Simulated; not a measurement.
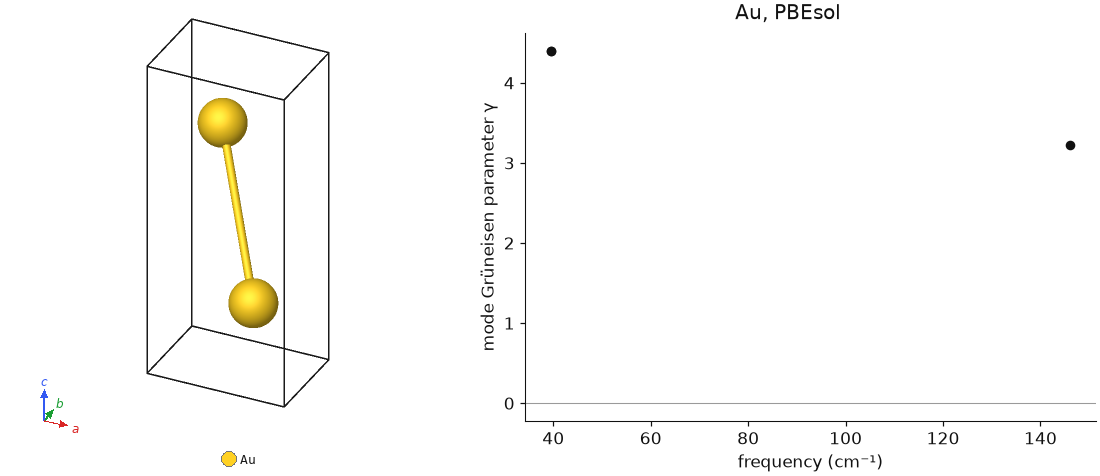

Plotted: mode Grüneisen parameters against frequency for Au, space group P6_3/mmc (No. 194). The cell is drawn beside the plot.

Starting cell:
```xyz
2
Lattice="2.8633 0.0000 0.0000 -1.4316 2.4797 0.0000 0.0000 0.0000 4.7991" Properties=species:S:1:pos:R:3 pbc="T T T"
Au    0.0000    1.6531    3.5993
Au    1.4316    0.8266    1.1998
```

How it was computed, with an electronic-structure code: mode Grüneisen parameters, minus d ln(frequency) over d ln(volume), from cells at 0.98 and 1.02 times the rest volume with shape and atoms relaxed, modes matched by rank; plane waves with PAW datasets, Γ-centred k mesh. Level: PBEsol, no spin polarisation.

| setting | value |
| --- | --- |
| wave cutoff | 420 eV |
| k mesh | 18×18×10 |
| occupations | Fermi–Dirac |
| smearing width | 0.15 eV |
| phonon method | linear response |
| q mesh | 1×1×1 |

> What range do the mode Grüneisen parameters cover, and does any mode soften under pressure?

They run from 3.22 to 4.40; none is negative, so every mode shown stiffens under compression.

Keep in mind: metal sensitive to the k mesh.

Time and hardware: 6 timed runs behind this took 28 s to 1.9 min of wall time each (median 66 s), on one thread of Intel Xeon Platinum 8259CL (Skylake/Cascade Lake). The hosts were shared, and the program was a development build.
